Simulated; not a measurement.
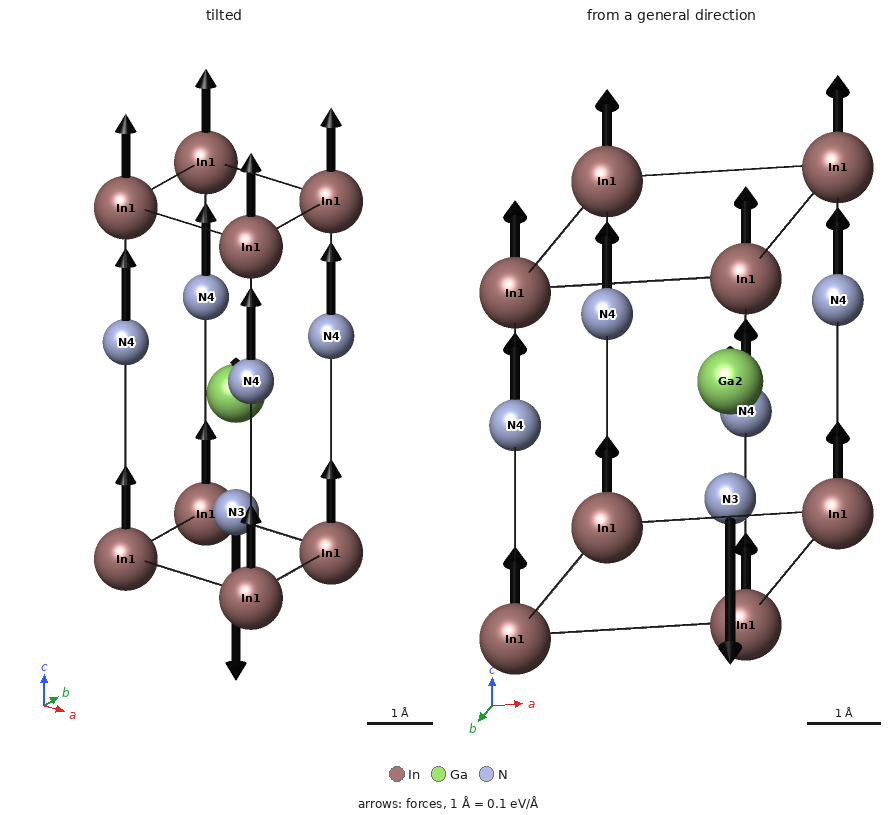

The crystal in a spheres-only representation, seen slightly off an axis and from a general direction. The simulation cell is drawn as a box. The arrows are the computed forces on the atoms.

System: InGaN2. The numbers come from an electronic-structure code, DFT, HSE06, plane waves, PAW, using cutoff 420 eV, 6×6×4 k-mesh, no spin polarisation.

Q: Is the structure at a minimum of the energy?

A: No. The atoms still feel forces of up to about 0.24 eV/Å, far above a usual threshold of 0.01 to 0.03 eV/Å.

Q: Which atom has the biggest force on it?

A: N3, about 0.24 eV/Å.

It goes back to a structure listed in the Materials Project. The cell was then strained or its atoms displaced on purpose. A calculation with the program used it as input.

Time and hardware: the HSE06 single point behind this (4 atoms in its input) took 1.8 min (wall time) on 4 threads of Intel Xeon at 2.5 GHz (Skylake/Cascade Lake), with a peak memory of 1.6 GiB. The host was shared, and the program was a development build.
